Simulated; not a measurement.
## Electronic structure of Ga15FeO24 (cell with a defect) in real space

Input file:

```
crystal:
  lattice:
    - [4.7582681833, -1.5236549002, 5.6478150075]
    - [6.1387112737, 4.5709647005, 0.0036338569]
    - [-1.3804430904, 6.0946196007, 5.6441811507]
  atoms:
    - { symbol: Fe, position: [0.8449017875, 0.8412072244, 0.8300564684], spin: 4.0 }
    - { symbol: Ga, position: [0.0986624075, 0.5838738849, 0.5867601882] }
    - { symbol: Ga, position: [0.5986624075, 0.0838738849, 0.0867601882] }
    - { symbol: Ga, position: [0.3486624075, 0.3338738849, 0.3367601882] }
    - { symbol: Ga, position: [0.9013375925, 0.4161261151, 0.4132398118] }
    - { symbol: Ga, position: [0.1513375925, 0.1661261151, 0.1632398118] }
    - { symbol: Ga, position: [0.6513375925, 0.6661261151, 0.6632398118] }
    - { symbol: Ga, position: [0.4013375925, 0.9161261151, 0.9132398118] }
    - { symbol: Ga, position: [0.034411452, 0.7845488453, 0.170191229] }
    - { symbol: Ga, position: [0.284411452, 0.5345488453, 0.920191229] }
    - { symbol: Ga, position: [0.784411452, 0.0345488453, 0.420191229] }
    - { symbol: Ga, position: [0.534411452, 0.2845488453, 0.670191229] }
    - { symbol: Ga, position: [0.715588548, 0.4654511547, 0.079808771] }
    - { symbol: Ga, position: [0.965588548, 0.2154511547, 0.829808771] }
    - { symbol: Ga, position: [0.465588548, 0.7154511547, 0.329808771] }
    - { symbol: Ga, position: [0.215588548, 0.9654511547, 0.579808771] }
    - { symbol: O, position: [0.9932643171, 0.007200446, 0.7503363855] }
    - { symbol: O, position: [0.2498595162, 0.7576735427, 0.494209722] }
    - { symbol: O, position: [0.7498595162, 0.2576735427, 0.994209722] }
    - { symbol: O, position: [0.4998595162, 0.5076735427, 0.244209722] }
    - { symbol: O, position: [0.7501404838, 0.2423264573, 0.505790278] }
    - { symbol: O, position: [0.0001404838, 0.9923264573, 0.255790278] }
    - { symbol: O, position: [0.5001404838, 0.4923264573, 0.755790278] }
    - { symbol: O, position: [0.2501404838, 0.7423264573, 0.005790278] }
    - { symbol: O, position: [0.0887022301, 0.5648587397, 0.3485315027] }
    - { symbol: O, position: [0.3387022301, 0.3148587397, 0.0985315027] }
    - { symbol: O, position: [0.8476359037, 0.8136095513, 0.5993063266] }
    - { symbol: O, position: [0.602593101, 0.0592090001, 0.857494794] }
    - { symbol: O, position: [0.6535182064, 0.6796892943, 0.895845182] }
    - { symbol: O, position: [0.9112977699, 0.4351412603, 0.6514684973] }
    - { symbol: O, position: [0.4112977699, 0.9351412603, 0.1514684973] }
    - { symbol: O, position: [0.1612977699, 0.1851412603, 0.4014684973] }
    - { symbol: O, position: [0.4287532043, 0.9018002011, 0.6808381502] }
    - { symbol: O, position: [0.6787532043, 0.6518002011, 0.4308381502] }
    - { symbol: O, position: [0.1787532043, 0.1518002011, 0.9308381502] }
    - { symbol: O, position: [0.9287532043, 0.4018002011, 0.1808381502] }
    - { symbol: O, position: [0.3212467957, 0.3481997989, 0.5691618498] }
    - { symbol: O, position: [0.5712467957, 0.0981997989, 0.3191618498] }
    - { symbol: O, position: [0.0695862709, 0.6055480934, 0.8264776863] }
    - { symbol: O, position: [0.831135174, 0.8550406084, 0.074981747] }
  host:
    lattice:
      - [6.1387112737, -1.5236549002, 0.0036338569]
      - [6.1387112737, 1.5236549002, 0.0036338569]
      - [-1.3804430904, 0.0, 5.6441811507]
    atoms:
      - { symbol: Ga, position: [0.3412681462, 0.3412681462, 0.6854225958] }
      - { symbol: Ga, position: [0.6587318538, 0.6587318538, 0.3145774042] }
      - { symbol: Ga, position: [0.9094801487, 0.9094801487, 0.204602681] }
      - { symbol: Ga, position: [0.0905198513, 0.0905198513, 0.795397319] }
      - { symbol: O, position: [0.5037665294, 0.5037665294, 0.7440692382] }
      - { symbol: O, position: [0.4962334706, 0.4962334706, 0.2559307618] }
      - { symbol: O, position: [0.8267804849, 0.8267804849, 0.4372337329] }
      - { symbol: O, position: [0.1732195151, 0.1732195151, 0.5627662671] }
      - { symbol: O, position: [0.1652767027, 0.1652767027, 0.1095913546] }
      - { symbol: O, position: [0.8347232973, 0.8347232973, 0.8904086454] }
basis:
  ecutwfc: 420
  xc_grid: 2
kpoints:
  mp_grid: { grid: [2, 2, 2], shift: [0.5, 0.5, 0.5] }
hamiltonian:
  xc: pbesol
scf:
  occupations: { method: gaussian, width: 0.01 }
output:
  forces: true
  stress: false
  eigenvalues: true
  populations: true
  charged_corrections: { defect_position: [0.84866241, 0.83387388, 0.83676019] }
  write_density: true
  write_potential: true
  elf: true
  volumetric_format: npy
magnetization:
  spin_polarized: true
relax:
  adjacent_minimum: "off"
  f_tol: 0.025
  max_steps: 45
```

Command:

```sh
dft run input.yaml --threads 4 --pin off --max-ram 8192MiB --backend cpu --events-out ev --progress --plain --runs-dir out
```

The fields are those of the relaxed geometry.

Spin-polarised.

Theory: DFT PBEsol, scalar-relativistic, plane waves, PAW.

The density is the valence pseudo-density of a PAW calculation; it isn't the true density close to the nuclei.

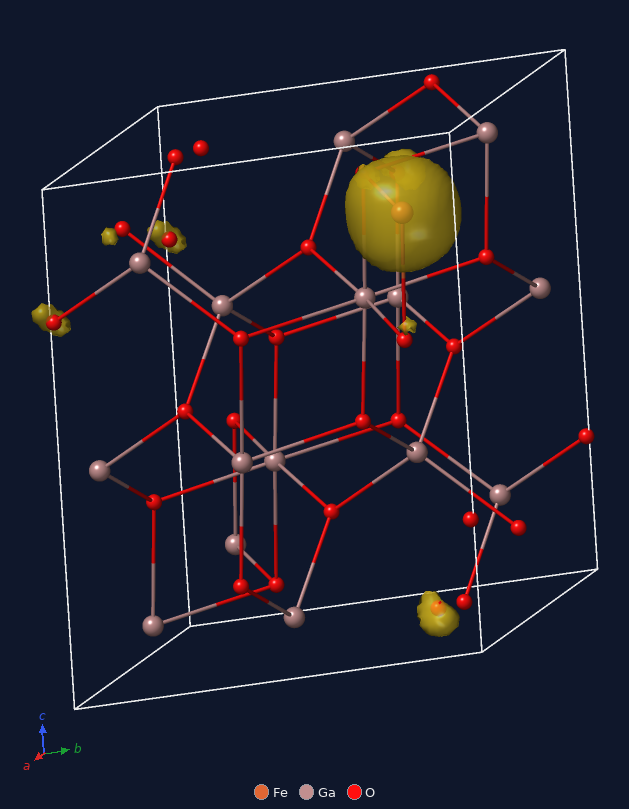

Figure 1. Isosurfaces of the spin density at +0.2 (yellow) and −0.2 e/Å³ (cyan), seen slightly off an axis. Sticks mark near contacts.

Question: Which atoms carry the moments, and with what signs?

Answer: The spin density sits on Fe: +3.7 μB in one cell of 40 atoms, with smaller moments on O (up to +0.15 μB): a single local moment. The cell of the calculation (40 atoms) carries 5.0 μB of net spin moment. Only one sign reaches the isovalue.

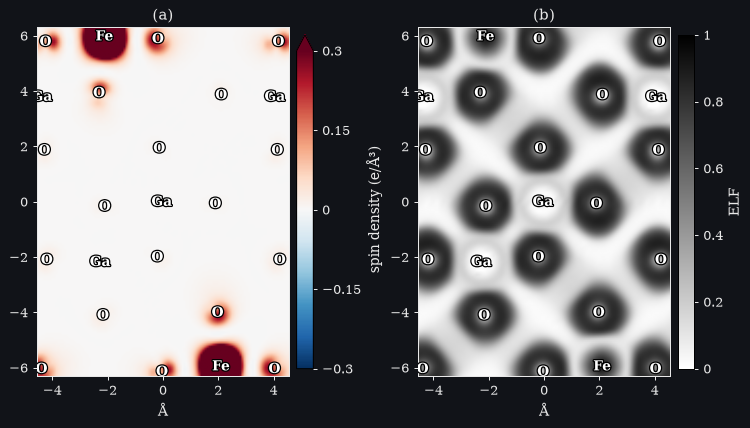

Figure 2. (a) spin density (up minus down); (b) electron localisation function on the (11̄0) plane of the calculation cell.

Question: Read the bonding off the picture.

Answer: Atoms in the plane: Fe, Ga and O. Atoms just off the plane (Ga, 0.9 Å away) can leave unmarked features too. Fe–O (1.94 Å): the ELF peaks at about 0.85 in the valence shell of O, 0.6 Å from its nucleus, and is about 0.20 at the midpoint: no shared electron pair shows on this line. Ga–O (1.94 Å): the ELF peaks at about 0.85 in the valence shell of O, 0.6 Å from its nucleus, and is about 0.30 at the midpoint. Ga–O (2.00 Å): the ELF peaks at about 0.85 in the valence shell of O, 0.6 Å from its nucleus, and is about 0.30 at the midpoint. Ga–O (2.07 Å): the ELF peaks at about 0.85 in the valence shell of O, 0.6 Å from its nucleus, and is about 0.30 at the midpoint: no localised pair shows between them. Fe–O (2.07 Å): the ELF peaks at about 0.85 in the valence shell of O, 0.6 Å from its nucleus, and is about 0.20 at the midpoint; no localised pair shows between them. The ELF also peaks beside O, away from the bonds: non-bonding electrons, paired or unpaired. The features right at Fe lie inside the PAW spheres, where the map follows smoothed inner orbitals and isn't to be read closely.

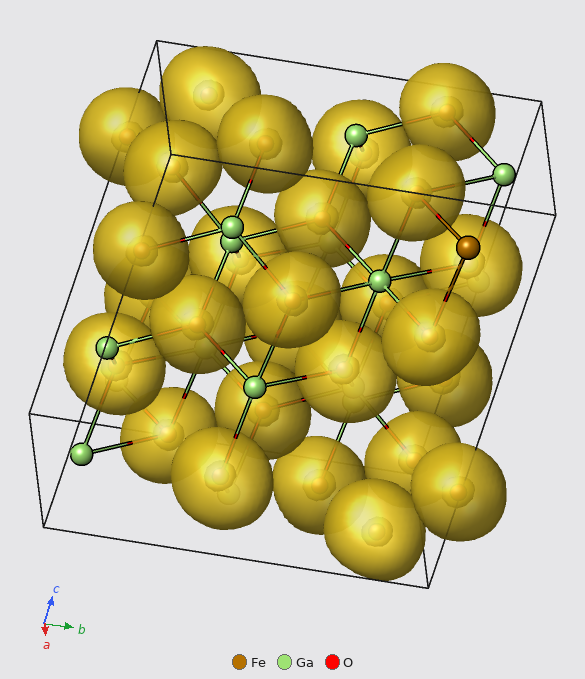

Figure 3. Isosurface of the ELF at 0.6 (yellow), seen at an oblique angle. Only the valence region is drawn (cores and ρ < 0.01 e/Å³ removed). Sticks mark near contacts.

Question: Describe the localisation domains.

Answer: The ELF exceeds this value in 24 regions wrapped around O (the valence shell of each), counted in one cell of 40 atoms. Any copies at cell faces, edges or corners count once.


Ga–O (1.84 Å): the ELF peaks at about 0.80 in the valence shell of O, 0.6 Å from its nucleus, and is about 0.40 at the midpoint.

Question: Does the calculation make it a metal, or give it a gap?

Answer: It is gapped, with a Kohn–Sham gap of 1.0 eV on the k-point mesh (the band edges may lie off the mesh, which would make the gap smaller).

The PBEsol relaxation behind this (40 atoms in its input) took 14 min (wall time) on 4 threads of AMD EPYC (Zen 3), with a peak memory of 2.3 GiB. The machine was shared with other jobs. The program was a development build.
